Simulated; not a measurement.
## Nudged elastic band, with input and output: Hf4S9 (part 2 of 2)

The same run, continued: Hf4S9 (defect cell, 13 atoms in the cell); DFT PBE+D3(BJ), scalar-relativistic, plane waves, PAW, no spin polarisation; cutoff 420 eV, 3×3×3 k-mesh, Gaussian smearing of 0.02 eV. The structure derives from a Materials Project entry. It belongs to a series of runs on one base structure; here: climbing-image band for the jump of S by 1.29 A.

Geometry of the input (Å; fractional positions):
```
3.6059  0.0000  -5.7704
3.6059  0.0000  5.7704
-3.6059  -6.2455  0.0000
Hf 0.5358  0.4733  0.0019
Hf 0.9834  0.0377  0.0122
Hf 0.4942  0.4911  0.4981
Hf 1.0058  0.0080  0.4980
S  0.8142  0.5413  0.3528
S  0.2795  0.0429  0.3236
S  0.8201  0.5959  0.8295
S  0.2464  0.0179  0.8297
S  0.6856  0.9248  0.1748
S  0.2647  0.5028  0.1824
S  0.6443  0.9517  0.6076
S  0.2206  0.4587  0.6804
S  0.7466  0.1979  -0.0911
```

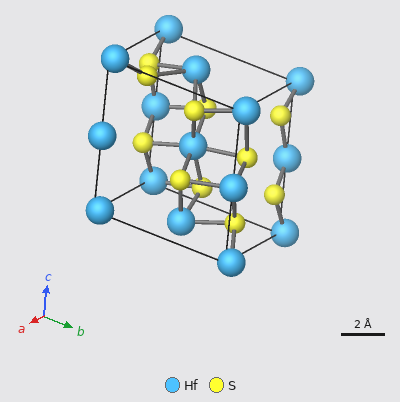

The input geometry (ball-and-stick view of the cell of the calculation, seen slightly off an axis). An atom can appear more than once, as a periodic image.

Output, continued
```
--- Forces (eV/Å), atoms counted from 1 ---
  atom   1  Hf     0.00019886    -0.02136900     0.03228274
  atom   2  Hf    -0.00019890     0.02136837    -0.03228392
  atom   3  Hf    -0.00084358    -0.00191044    -0.00115455
  atom   4  Hf     0.00084262     0.00191109     0.00115514
  atom   5  S     -0.00028306     0.00470766    -0.00195673
  atom   6  S      0.00121754    -0.00045874     0.00282533
  atom   7  S      0.00627939     0.00620391    -0.00445301
  atom   8  S     -0.00560058     0.00156265    -0.00462013
  atom   9  S     -0.00627949    -0.00620392     0.00445298
  atom  10  S      0.00560086    -0.00156317     0.00462015
  atom  11  S      0.00028316    -0.00470753     0.00195683
  atom  12  S     -0.00121732     0.00045871    -0.00282522
  atom  13  S      0.00000004     0.00000013     0.00000028
  max |Σ_I F_I| component: 4.49e-7 eV/Å
--- Band table (eV; the first three rows and the last of 14) ---
  k-point 0: bands = ["-51.3691", "-51.3630", "-51.3623", "-51.3620", "-20.1937", "-20.1767", "-20.1647", "-20.1058", "-20.0899", "-20.0731", "-20.0678", "-20.0323", "-20.0301", "-20.0038", "-19.9882", "-19.9697", "-3.7843", "-2.0017", "-1.9127", "-1.6859", "-1.6215", "-1.6087", "-1.5906", "-1.4970", "-1.4146", "-1.3292", "-1.3288", "-1.3272", "-1.3270", "-1.3208", "-1.3186", "-1.3178", "-1.3169", "-1.3124", "-1.3113", "-1.3096", "-1.3073", "-1.3024", "-1.3017", "-1.2994", "-1.2982", "-1.2958", "-1.2910", "-1.2871", "-1.2849", "-1.2812", "-1.2594", "-1.2251", "-1.2225", "-1.0179", "-0.9680", "-0.7145", "-0.5549", "4.3528", "5.0677", "5.3307", "5.3487", "5.7239", "6.5676", "6.6362", "7.0027", "7.2384", "7.3856", "7.5644", "7.6642", "7.9841", "8.0233", "8.2847", "8.3990", "8.4510", "8.7442", "8.7796", "9.2127", "9.3502", "9.5996", "9.6938", "10.0378", "10.0560", "11.2828", "11.8529", "11.8833", "11.8922", "12.2573", "12.3753", "12.8500", "13.0365", "14.3836", "14.5805", "14.5854", "14.7672", "14.8712", "14.9248", "15.1493", "15.2405", "15.6479"]
  k-point 1: bands = ["-51.3675", "-51.3642", "-51.3627", "-51.3620", "-20.1721", "-20.1368", "-20.1346", "-20.0978", "-20.0892", "-20.0846", "-20.0686", "-20.0475", "-20.0385", "-20.0169", "-20.0159", "-19.9968", "-3.5904", "-2.3728", "-1.9527", "-1.6657", "-1.6312", "-1.5638", "-1.5554", "-1.5092", "-1.3880", "-1.3290", "-1.3246", "-1.3245", "-1.3222", "-1.3201", "-1.3174", "-1.3164", "-1.3145", "-1.3115", "-1.3113", "-1.3092", "-1.3054", "-1.3005", "-1.2992", "-1.2978", "-1.2970", "-1.2941", "-1.2919", "-1.2878", "-1.2873", "-1.2807", "-1.2580", "-1.1342", "-1.1337", "-1.1173", "-0.9525", "-0.8723", "-0.4858", "4.5969", "4.9448", "5.5916", "5.8157", "6.3037", "6.3805", "6.5305", "6.9217", "7.2512", "7.4975", "7.5145", "7.5743", "7.7426", "7.9129", "7.9974", "8.2163", "8.4418", "8.4568", "8.7332", "8.9454", "9.3296", "9.3384", "9.4261", "9.7143", "9.9927", "10.9858", "11.2466", "12.0275", "12.4529", "12.5835", "13.1161", "13.1780", "13.3082", "13.8562", "14.1362", "14.3863", "14.4766", "14.7378", "15.0926", "15.3307", "15.5698", "15.7107"]
  k-point 2: bands = ["-51.3676", "-51.3641", "-51.3624", "-51.3623", "-20.1616", "-20.1540", "-20.1344", "-20.0952", "-20.0913", "-20.0743", "-20.0718", "-20.0545", "-20.0495", "-20.0266", "-20.0029", "-19.9830", "-3.5223", "-2.3835", "-1.8286", "-1.7676", "-1.7143", "-1.5707", "-1.5436", "-1.5218", "-1.3907", "-1.3286", "-1.3271", "-1.3269", "-1.3240", "-1.3197", "-1.3170", "-1.3143", "-1.3125", "-1.3120", "-1.3095", "-1.3080", "-1.3057", "-1.3013", "-1.2999", "-1.2984", "-1.2973", "-1.2939", "-1.2897", "-1.2887", "-1.2860", "-1.2838", "-1.2300", "-1.1985", "-1.1820", "-1.0848", "-1.0006", "-0.8362", "-0.4804", "4.6991", "5.1001", "5.5368", "6.0457", "6.1567", "6.4546", "6.5990", "6.7097", "7.0196", "7.2386", "7.5014", "7.6379", "7.7069", "7.8994", "8.0797", "8.1177", "8.3763", "8.6296", "8.7548", "9.0326", "9.2000", "9.5351", "9.7706", "9.8978", "10.0776", "10.6552", "11.1204", "11.9390", "12.3539", "12.8872", "13.0409", "13.2292", "13.5734", "14.0788", "14.1844", "14.3818", "14.6215", "14.7219", "15.0604", "15.1439", "15.3447", "15.5337"]
  k-point 13: bands = ["-51.3675", "-51.3641", "-51.3627", "-51.3620", "-20.1723", "-20.1370", "-20.1341", "-20.1007", "-20.0870", "-20.0855", "-20.0685", "-20.0464", "-20.0385", "-20.0168", "-20.0160", "-19.9968", "-3.3613", "-2.4932", "-2.0544", "-1.7344", "-1.6633", "-1.6075", "-1.5543", "-1.4827", "-1.3820", "-1.3291", "-1.3250", "-1.3245", "-1.3213", "-1.3201", "-1.3174", "-1.3148", "-1.3144", "-1.3113", "-1.3111", "-1.3091", "-1.3060", "-1.3016", "-1.2999", "-1.2972", "-1.2966", "-1.2945", "-1.2937", "-1.2876", "-1.2873", "-1.2807", "-1.2696", "-1.1774", "-1.1506", "-1.0805", "-1.0001", "-0.8272", "-0.4790", "4.8117", "5.0929", "5.7383", "6.0883", "6.2425", "6.3206", "6.6339", "6.7876", "7.1073", "7.2203", "7.4875", "7.5564", "7.6832", "7.8670", "8.2116", "8.2429", "8.2949", "8.5060", "8.6329", "9.0702", "9.1272", "9.2869", "9.4784", "9.4867", "9.9884", "10.9772", "11.1344", "12.1280", "12.5564", "12.5606", "13.1100", "13.4275", "13.9625", "14.0336", "14.2470", "14.4698", "14.6611", "14.6852", "14.8222", "15.3936", "15.4230", "15.5399"]
this run last wrote the band of iteration 7 to [file]
--- NEB band (5 images, 7 band iterations, 202 SCF iterations) ---
  forward barrier  = 0.360559 eV
  backward barrier = 0.360559 eV
  lagrangian_above_aufbau_ev (what the smearing adds, to first order; not taken off the barriers): saddle image -0.001367 eV, end points -0.000000 and -0.000000 eV
  climbing image's point = of an order that was not read
  energies are F+E_penalty+E_count in eV, relative to image 0
  image     s (Å)  Δ vs image 0  max|band force component| (eV/Å)
      0    0.0000      0.000000                                 —
      1    0.3797      0.104766                          8.291e-3
  *   2    0.7594      0.360559                          3.228e-2
      3    1.1391      0.104766                          8.290e-3
      4    1.5188     -0.000000                                 —
  climbing-image geometry (image 2):
  cell:  # Å, volume = 259.9046 Å³
    - [3.6058628313, 0.0, -5.7703876582]
    - [3.6058628313, 0.0, 5.7703876582]
    - [-3.6058628313, -6.245537629, 0.0]
  atoms:
    - { symbol: Hf, position: [0.5307767408227981, 0.4617488061794567, -0.007427583718282043] }
    - { symbol: Hf, position: [0.9692232381406871, 0.03825118692156598, 0.007427583269915453] }
    - { symbol: Hf, position: [0.4944459390562683, 0.4943615196346097, 0.49998523081723006] }
    - { symbol: Hf, position: [1.0055541039496418, 0.005638511263696522, 0.5000147746809055] }
    - { symbol: S, position: [0.823301379709244, 0.5292936466821457, 0.3525483284147967] }
    - { symbol: S, position: [0.2778724027397201, 0.043732181203308976, 0.3216851626877571] }
    - { symbol: S, position: [0.8210316721721422, 0.5914622156654157, 0.8242932204380696] }
    - { symbol: S, position: [0.23275142881706706, 0.003180600986609508, 0.8241496529967671] }
    - { symbol: S, position: [0.6789683307702377, 0.9085377857479493, 0.17570680027373786] }
    - { symbol: S, position: [0.267248546708481, 0.4968193785166986, 0.17585033295199023] }
    - { symbol: S, position: [0.6766986250099966, 0.9707063545716587, 0.6474516689005303] }
    - { symbol: S, position: [0.2221276138755392, 0.45626783268522314, 0.6783148329963821] }
    - { symbol: S, position: [0.7499999782281773, 0.24999997994166182, -4.709799835258292e-9] }
```

The last band as extended XYZ (Å, eV, eV/Å)
```
13
Lattice="3.6059 0.0000 -5.7704 3.6059 0.0000 5.7704 -3.6059 -6.2455 0.0000" Properties=species:S:1:pos:R:3:forces:R:3 image=0 energy=-71024.72048
Hf    3.6318   -0.0119   -0.3602   -0.0009  -0.0050   0.0143
Hf    3.6382   -0.0761   -5.4569    0.0021  -0.0083  -0.0044
Hf    1.7565   -3.1109   -0.0179    0.0000   0.0073  -0.0041
Hf    1.8603   -3.1101   -5.7577   -0.0035   0.0100  -0.0063
S     3.6158   -2.2032   -1.5745    0.0016  -0.0098  -0.0026
S    -0.0042   -2.0208   -1.3652    0.0014  -0.0011  -0.0006
S     2.1145   -5.1810   -1.2935    0.0037   0.0061   0.0027
S    -2.0389   -5.1821   -1.3184   -0.0052   0.0040   0.0030
S     5.1766   -1.0915    1.3806   -0.0016   0.0044   0.0006
S     2.1101   -1.1389    1.3738    0.0013   0.0040  -0.0001
S     3.5638   -3.7949    1.7737   -0.0051   0.0052  -0.0099
S    -0.0041   -4.2495    1.3738    0.0024  -0.0054  -0.0019
S     3.7339    0.5687   -3.1660    0.0037  -0.0116   0.0092
13
Lattice="3.6059 0.0000 -5.7704 3.6059 0.0000 5.7704 -3.6059 -6.2455 0.0000" Properties=species:S:1:pos:R:3:forces:R:3 image=1 energy=-71024.61571
Hf    3.6170    0.0224   -0.4062    0.0050  -0.0950  -0.0100
Hf    3.6171   -0.0620   -5.4076    0.0068  -0.0754  -0.0697
Hf    1.7650   -3.1033   -0.0101   -0.0141  -0.0139  -0.0185
Hf    1.8646   -3.1045   -5.7779    0.0103  -0.0074  -0.0244
S     3.6176   -2.2110   -1.6139    0.0010  -0.0656   0.1632
S     0.0110   -2.0070   -1.3617   -0.0009  -0.0416  -0.0225
S     2.1189   -5.1595   -1.3086   -0.0320  -0.0697   0.0240
S    -2.0946   -5.1589   -1.3093    0.0269  -0.0721   0.0275
S     5.1129   -1.1107    1.3438    0.0180  -0.0745   0.0399
S     2.1230   -1.1121    1.3435   -0.0225  -0.0700   0.0403
S     3.6167   -3.9974    1.7756   -0.0001   0.0473   0.1508
S     0.0117   -4.2381    1.3534    0.0022  -0.0530   0.0031
S     3.6196    0.3274   -3.0382   -0.0006   0.5908  -0.3037
13
Lattice="3.6059 0.0000 -5.7704 3.6059 0.0000 5.7704 -3.6059 -6.2455 0.0000" Properties=species:S:1:pos:R:3:forces:R:3 image=2 energy=-71024.35992
Hf    3.6057    0.0464   -0.3983    0.0002  -0.0214   0.0323
Hf    3.6060   -0.0464   -5.3721   -0.0002   0.0214  -0.0323
Hf    1.7626   -3.1227   -0.0005   -0.0008  -0.0019  -0.0012
Hf    1.8432   -3.1229   -5.7699    0.0008   0.0019   0.0012
S     3.6060   -2.2019   -1.6965   -0.0003   0.0047  -0.0020
S    -0.0003   -2.0091   -1.3511    0.0012  -0.0005   0.0028
S     2.1210   -5.1482   -1.3247    0.0063   0.0062  -0.0045
S    -2.1210   -5.1473   -1.3247   -0.0056   0.0016  -0.0046
S     5.0908   -1.0974    1.3247   -0.0063  -0.0062   0.0045
S     2.1210   -1.0983    1.3247    0.0056  -0.0016   0.0046
S     3.6057   -4.0437    1.6965    0.0003  -0.0047   0.0020
S     0.0003   -4.2364    1.3511   -0.0012   0.0005  -0.0028
S     3.6059    0.0000   -2.8852    0.0000   0.0000   0.0000
13
Lattice="3.6059 0.0000 -5.7704 3.6059 0.0000 5.7704 -3.6059 -6.2455 0.0000" Properties=species:S:1:pos:R:3:forces:R:3 image=3 energy=-71024.61571
Hf    3.5946    0.0620   -0.3628   -0.0068   0.0754   0.0697
Hf    3.5947   -0.0224   -5.3642   -0.0050   0.0950   0.0100
Hf    1.7413   -3.1411    0.0075   -0.0103   0.0074   0.0244
Hf    1.8409   -3.1422   -5.7603    0.0141   0.0139   0.0185
S     3.5950   -2.2481   -1.7756    0.0001  -0.0473  -0.1508
S    -0.0117   -2.0074   -1.3534   -0.0022   0.0530  -0.0031
S     2.0988   -5.1348   -1.3438   -0.0180   0.0745  -0.0399
S    -2.1230   -5.1334   -1.3435    0.0225   0.0700  -0.0403
S     5.0929   -1.0860    1.3086    0.0320   0.0697  -0.0240
S     2.0946   -1.0866    1.3093   -0.0269   0.0721  -0.0275
S     3.5942   -4.0345    1.6139   -0.0010   0.0656  -0.1632
S    -0.0110   -4.2385    1.3617    0.0009   0.0416   0.0225
S     3.5921   -0.3274   -2.7322    0.0006  -0.5908   0.3037
13
Lattice="3.6059 0.0000 -5.7704 3.6059 0.0000 5.7704 -3.6059 -6.2455 0.0000" Properties=species:S:1:pos:R:3:forces:R:3 image=4 energy=-71024.72048
Hf    3.5735    0.0761   -0.3135   -0.0021   0.0083   0.0044
Hf    3.5800    0.0119   -5.4102    0.0009   0.0050  -0.0143
Hf    1.7456   -3.1355   -0.0127    0.0035  -0.0100   0.0063
Hf    1.8494   -3.1347   -5.7525    0.0000  -0.0073   0.0041
S     3.6479   -2.4506   -1.7737    0.0051  -0.0052   0.0099
S     0.0041   -1.9960   -1.3738   -0.0024   0.0054   0.0019
S     2.0351   -5.1541   -1.3806    0.0016  -0.0044  -0.0006
S    -2.1101   -5.1066   -1.3738   -0.0013  -0.0040   0.0001
S     5.0972   -1.0646    1.2935   -0.0037  -0.0061  -0.0027
S     2.0389   -1.0634    1.3184    0.0052  -0.0040  -0.0030
S     3.5960   -4.0423    1.5745   -0.0016   0.0098   0.0026
S     0.0042   -4.2247    1.3652   -0.0014   0.0011   0.0006
S     3.4778   -0.5687   -2.6044   -0.0037   0.0116  -0.0092
```

Results in brief

| quantity | value |
| --- | --- |
| outcome | converged |
| highest image above the start | 0.361 eV |
| highest image above the end | 0.361 eV |
| electrons treated | 158 |
| wall time | 2.4 min (CPU time 6.2 min) |
| peak memory | 1.8 GiB |

Remarks

Spin–orbit coupling is left out, which matters for Hf. Whether the highest image is a saddle point, and of what order, was not checked.

Hardware: 4 threads of Intel Xeon 6975P-C (Granite Rapids). The host was shared, and the program was a development build.
